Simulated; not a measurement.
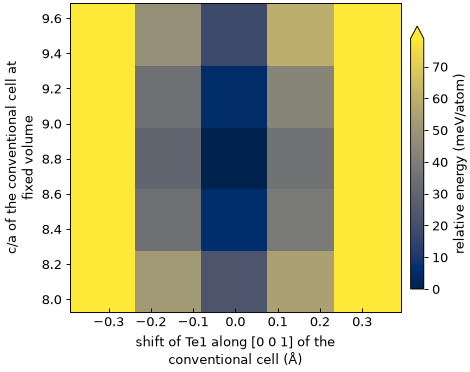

Energy landscape of Te₄Pt₃ (R-3m, No. 166; 7 atoms in the cell). The energy is mapped over a free internal coordinate and the cell. First axis: shift of Te1 along [0 0 1] of the conventional cell, Cartesian (0 0 1), its symmetry partners moved as symmetry demands (measured in the relaxed cell). Second axis: c/a of the conventional cell at fixed volume. Nothing is relaxed (all other coordinates fixed). Grid: 5 × 5 points. Points are written as (first, second). Energies: meV/atom, counted from the lowest grid point. Method: DFT PBEsol, scalar-relativistic, plane waves, PAW. Settings: cutoff 420 eV, k-mesh 12×12×12, gaussian smearing 0.15 eV, no spin polarisation.

Drawn: one coloured cell a grid point, one colour for all values above the top of the scale. 

Q: Where are the wells?

A: The lowest grid point is at (0.000 Å, 8.807). No other kind of well shows on this grid. The highest grid point, (0.313 Å, 9.511), lies 190 meV/atom above the lowest. Round the minimum the two coordinates are nearly uncoupled.

Grid values (meV/atom):

| second ↓, first → | −0.313 | −0.157 | 0.000 | 0.157 | 0.313 |
| --- | --- | --- | --- | --- | --- |
| 9.511 | 128 | 48 | 18 | 59 | 190 |
| 9.159 | 114 | 35 | 5 | 43 | 164 |
| 8.807 | 108 | 30 | 0 | 35 | 148 |
| 8.455 | 112 | 35 | 5 | 38 | 145 |
| 8.102 | 127 | 52 | 23 | 54 | 155 |

The whole map (25 points run) took 24 min on 4 threads of Arm Neoverse N1 (shared host).

PAW datasets: the set soft_1.
